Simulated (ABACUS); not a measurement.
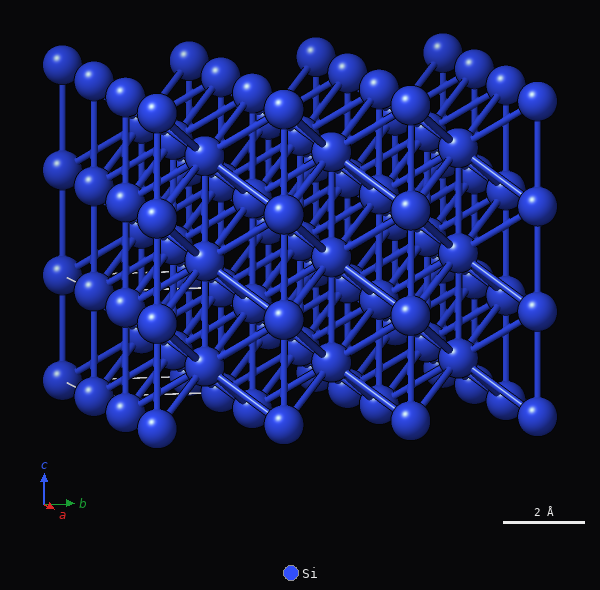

The input geometry (ball-and-stick view of the cell 2 times as large as that of the calculation, set on its symmetry axes, repeated 3 × 3 × 3, seen slightly off an axis). An atom can appear more than once, as a periodic image.

Si: single-point calculation (part 1 of 2)

System: Si (I4/mmm, 1 atom in the cell).
Method: Kohn-Sham DFT of a periodic cell, HSE-type, SG15 ONCV 1.2 PBE, no spin polarisation (ABACUS 3.10.1).

The structure derives from a Materials Project entry. It belongs to a series of runs on one base structure; here: exact_exchange_share = 0.1.

### What the program printed
```
ABACUS v3.10.1

               Atomic-orbital Based Ab-initio Computation at UStc

 ------------------------------------------------------------------------------------

 READING GENERAL INFORMATION
                           global_out_dir = OUT.Si/
                           global_in_card = INPUT
                               pseudo_dir = ./
                              orbital_dir = ./
                                    DSIZE = 1
                                    GSIZE = 1

 READING UNITCELL INFORMATION
                                    ntype = 1
                  lattice constant (Bohr) = 1.88973
              lattice constant (Angstrom) = 1

 READING ATOM TYPE 1
                               atom label = Si
                      L=0, number of zeta = 2
                      L=1, number of zeta = 2
                      L=2, number of zeta = 1
             number of atom for this type = 1

                        TOTAL ATOM NUMBER = 1
DIRECT COORDINATES
    atom                   x                   y                   z     mag                  vx                  vy                  vz
taud_Si1            0.0000000000        0.0000000000        0.0000000000  0.0000        0.0000000000        0.0000000000        0.0000000000

                          Volume (Bohr^3) = 94.3341
                             Volume (A^3) = 13.9789

 Lattice vectors: (Cartesian coordinate: in unit of a_0)
             -1.62691            +1.62691            +1.32033
             +1.62691            -1.62691            +1.32033
             +1.62691            +1.62691            -1.32033
 Reciprocal vectors: (Cartesian coordinate: in unit of 2 pi/a_0)
                   +0            +0.30733           +0.378693
             +0.30733                  +0           +0.378693
             +0.30733            +0.30733                  +0
 The esolver type has been set to : ksdft_lcao

                PAO radial cut off (Bohr) = 7

 Read in pseudopotential file is Si_ONCV_PBE-1.2.upf
                     pseudopotential type = NC
          exchange-correlation functional = PBE
                 nonlocal core correction = 0
                        valence electrons = 4
                                     lmax = 1
                           number of zeta = 0
                     number of projectors = 4
                           L of projector = 0
                           L of projector = 0
                           L of projector = 1
                           L of projector = 1
 XC functional updated to : hse
          exchange-correlation functional = HSE
     initial pseudo atomic orbital number = 0

 SETUP THE ELECTRONS NUMBER
            electron number of element Si = 4
      total electron number of element Si = 4
            AUTOSET number of electrons:  = 4
                           occupied bands = 2
                                   NLOCAL = 13
                                   NBANDS = 6
                                   NBANDS = 6
                                   NLOCAL = 13

 SETUP THE PLANE WAVE BASIS
 energy cutoff for charge/potential (unit:Ry) = 400
            fft grid for charge/potential = [ 32, 32, 32 ]
                        fft grid division = [ 4, 4, 4 ]
        big fft grid for charge/potential = [ 8, 8, 8 ]
                                     nbxx = 512
                                     nrxx = 32768

 SETUP PLANE WAVES FOR CHARGE/POTENTIAL
                    number of plane waves = 12735
                         number of sticks = 685

 PARALLEL PW FOR CHARGE/POTENTIAL
     PROC   COLUMNS(POT)             PW
        1            685          12735
 --------------- sum -------------------
        1            685          12735
                            number of |g| = 806
                                  max |g| = 36.1434
                                  min |g| = 0

----------- Double Check Mixing Parameters Begin ------------
mixing_type: broyden
mixing_beta: 0.7
mixing_gg0: 1
mixing_gg0_min: 0.1
mixing_ndim: 8
----------- Double Check Mixing Parameters End ------------

 LATTICE VECTORS: (CARTESIAN COORDINATE: IN UNIT OF A0)
             -1.62691            +1.62691            +1.32033
             +1.62691            -1.62691            +1.32033
             +1.62691            +1.62691            -1.32033
                       right hand lattice = 1
                                   NORM_A = 2.65273
                                   NORM_B = 2.65273
                                   NORM_C = 2.65273
                           ALPHA (DEGREE) = 104.343
                           BETA  (DEGREE) = 104.343
                           GAMMA (DEGREE) = 120.301

 The lattice vectors have been changed (STRU_SIMPLE.cif)

(for optimal symmetric configuration:)
                             BRAVAIS TYPE = 6
                     BRAVAIS LATTICE NAME = 06. Tetrogonal I (body-centered)
                                    ibrav = 6
                                    IBRAV = 6
                                  BRAVAIS = BODY CENTERED TETROGONAL CELL
                       LATTICE CONSTANT A = 3.25383
                                C/A RATIO = 0.811554
Original cell was already a primitive cell.
                        ROTATION MATRICES = 16
              PURE POINT GROUP OPERATIONS = 16
                   SPACE GROUP OPERATIONS = 16
                              POINT GROUP = D_4h
               POINT GROUP IN SPACE GROUP = D_4h

 SETUP K-POINTS
                                    nspin = 1
                   Input type of k points = Monkhorst-Pack(Gamma)
                                   nkstot = 216
                       right hand lattice = 1
(for reciprocal lattice: )
                             BRAVAIS TYPE = 6
                     BRAVAIS LATTICE NAME = 06. Tetrogonal I (body-centered)
                                    ibrav = 6
                       right hand lattice = 1
(for k-lattice: )
                             BRAVAIS TYPE = 6
                     BRAVAIS LATTICE NAME = 06. Tetrogonal I (body-centered)
                                    ibrav = 6
                       right hand lattice = 1
                        ROTATION MATRICES = 16
                               nkstot_ibz = 30
K-POINTS REDUCTION ACCORDING TO SYMMETRY
     IBZ    DIRECT_X    DIRECT_Y    DIRECT_Z  WEIGHT  ibz2bz
       1  0.00000000  0.00000000  0.00000000  0.0046       0
       2 -0.16666667  0.00000000  0.16666667  0.0370       1
       3 -0.33333333  0.00000000  0.33333333  0.0370       2
       4  0.50000000  0.00000000  0.50000000  0.0185       3
       5 -0.16666667 -0.16666667  0.33333333  0.0370       7
       6  0.33333333  0.16666667  0.50000000  0.0741       8
       7  0.50000000  0.16666667  0.33333333  0.0741       9
       8 -0.33333333  0.16666667  0.16666667  0.0741      10
       9 -0.16666667  0.16666667  0.00000000  0.0185      11
      10  0.33333333  0.33333333  0.33333333  0.0370      14
      11  0.50000000  0.33333333  0.16666667  0.0741      15
      12 -0.33333333  0.33333333  0.00000000  0.0185      16
      13  0.50000000  0.50000000  0.00000000  0.0093      21
      14  0.50000000  0.16666667  0.16666667  0.0370      43
      15  0.33333333  0.16666667  0.33333333  0.0370      44
      16 -0.16666667  0.16666667  0.16666667  0.0185      47
      17  0.33333333  0.33333333  0.16666667  0.0185      50
      18 -0.33333333  0.33333333  0.16666667  0.0370      52
      19 -0.33333333  0.16666667  0.33333333  0.0370      53
      20  0.50000000  0.50000000  0.16666667  0.0185      57
      21  0.50000000  0.33333333  0.33333333  0.0741      58
      22  0.50000000  0.16666667  0.50000000  0.0370      59
      23  0.33333333  0.33333333  0.50000000  0.0370      64
      24  0.33333333  0.16666667 -0.33333333  0.0370      65
      25  0.16666667  0.16666667 -0.16666667  0.0093      71
      26 -0.33333333  0.33333333  0.33333333  0.0185      88
      27  0.50000000  0.50000000  0.33333333  0.0185      93
      28  0.50000000  0.33333333  0.50000000  0.0370      94
      29  0.33333333  0.33333333 -0.33333333  0.0093     100
      30  0.50000000  0.50000000  0.50000000  0.0046     129

                               nkstot now = 30
[... K-POINTS DIRECT COORDINATES: 30 rows ...]

           k-point number in this process = 30
       minimum distributed K point number = 30
[... stars of the k points ...]

[... K-POINTS CARTESIAN COORDINATES: 30 rows ...]

[... K-POINTS DIRECT COORDINATES: 30 rows ...]

 SETUP PLANE WAVES FOR WAVE FUNCTIONS
     energy cutoff for wavefunc (unit:Ry) = 100
              fft grid for wave functions = [ 32, 32, 32 ]
                    number of plane waves = 2701
                         number of sticks = 253

 PARALLEL PW FOR WAVE FUNCTIONS
     PROC   COLUMNS(POT)             PW
        1            253           2701
 --------------- sum -------------------
        1            253           2701

 SET NONLOCAL PSEUDOPOTENTIAL PROJECTORS
 max number of nonlocal projetors among all species is 4

 Auxiliary basis functions
		Si		4 s		3 p		3 d		2 f		1 g

 -------------------------------------------
 SELF-CONSISTENT
 -------------------------------------------

 SETUP SEARCHING RADIUS FOR PROGRAM TO SEARCH ADJACENT ATOMS
                  longest orb rcut (Bohr) = 7
   longest nonlocal projector rcut (Bohr) = 3.64
                     search radius (Bohr) = 21.3
              searching radius is (Bohr)) = 21.3
         searching radius unit is (Bohr)) = 1.89
                         PeriodicBoundary = 1
                        Radius(unit:lat0) = 11.3
                                   glayer = [ 7, 7, 6 ]
                             glayer_minus = [ 6, 6, 5 ]

Find the coordinate range of the input atom(unit:lat0).
                                  min_tau = [ -27.7, -27.7, -22.4 ]
                                  max_tau = [ 27.7, 27.7, 22.4 ]
                                BoxNumber = [ 13, 13, 11 ]

 SETUP EXTENDED REAL SPACE GRID FOR GRID INTEGRATION
                          real space grid = [ 32, 32, 32 ]
                 big cell numbers in grid = [ 8, 8, 8 ]
             meshcell numbers in big cell = [ 4, 4, 4 ]
                        extended fft grid = [ 15, 15, 13 ]
                dimension of extened grid = [ 39, 39, 35 ]
                            UnitCellTotal = 125
              Atom number in sub-FFT-grid = 1
    Local orbitals number in sub-FFT-grid = 13
                                ParaV.nnr = 58981
                                 init_chg = atomic

 LCAO ALGORITHM --------------- ION=   1  ELEC=   1--------------------------------
 DeltaE_womix = -106.528 eV

 Density error is 0.0651631354388
----------------------------------------------------------
     Energy           Rydberg                 eV
----------------------------------------------------------
 E_KohnSham     -7.8332176223        -106.5763933378
 E_Harris       -7.8386861182        -106.6507960406
 E_Fermi        0.8303238478         11.2971355152
----------------------------------------------------------

 LCAO ALGORITHM --------------- ION=   1  ELEC=   2--------------------------------
 DeltaE_womix = 0.0190545 eV

 Density error is 0.0213475562729
----------------------------------------------------------
     Energy           Rydberg                 eV
----------------------------------------------------------
 E_KohnSham     -7.8331459405        -106.5754180565
 E_Harris       -7.8346994735        -106.5965549576
 E_Fermi        0.8284376634         11.2714726607
----------------------------------------------------------

 LCAO ALGORITHM --------------- ION=   1  ELEC=   3--------------------------------
 DeltaE_womix = 0.000997825 eV

 Density error is 0.000878542364224
----------------------------------------------------------
     Energy           Rydberg                 eV
----------------------------------------------------------
 E_KohnSham     -7.8331550739        -106.5755423228
 E_Harris       -7.8332376079        -106.5766652547
 E_Fermi        0.8277541307         11.2621727203
----------------------------------------------------------

 LCAO ALGORITHM --------------- ION=   1  ELEC=   4--------------------------------
 DeltaE_womix = -4.62169e-05 eV

 Density error is 3.30398404763e-05
----------------------------------------------------------
     Energy           Rydberg                 eV
----------------------------------------------------------
 E_KohnSham     -7.8331550789        -106.5755423906
 E_Harris       -7.8331516875        -106.5754962480
 E_Fermi        0.8277846243         11.2625876068
----------------------------------------------------------

 LCAO ALGORITHM --------------- ION=   1  ELEC=   5--------------------------------
 DeltaE_womix = -5.26938e-06 eV

 Density error is 8.21017734602e-06
----------------------------------------------------------
     Energy           Rydberg                 eV
----------------------------------------------------------
 E_KohnSham     -7.8331550789        -106.5755423902
 E_Harris       -7.8331546916        -106.5755371211
 E_Fermi        0.8277853767         11.2625978448
----------------------------------------------------------

 LCAO ALGORITHM --------------- ION=   1  ELEC=   6--------------------------------
 DeltaE_womix = -1.08541e-06 eV

 Density error is 3.93380633188e-07
----------------------------------------------------------
     Energy           Rydberg                 eV
----------------------------------------------------------
 E_KohnSham     -7.8331550789        -106.5755423903
 E_Harris       -7.8331549991        -106.5755413049
 E_Fermi        0.8277856654         11.2626017715
----------------------------------------------------------

 LCAO ALGORITHM --------------- ION=   1  ELEC=   7--------------------------------
 DeltaE_womix = 5.96118e-11 eV

 Density error is 5.60579025512e-09
----------------------------------------------------------
     Energy           Rydberg                 eV
```

Hardware: 8 threads of Intel Xeon Platinum 8488C (Sapphire Rapids). Command: `OMP_NUM_THREADS=8 abacus > log`.
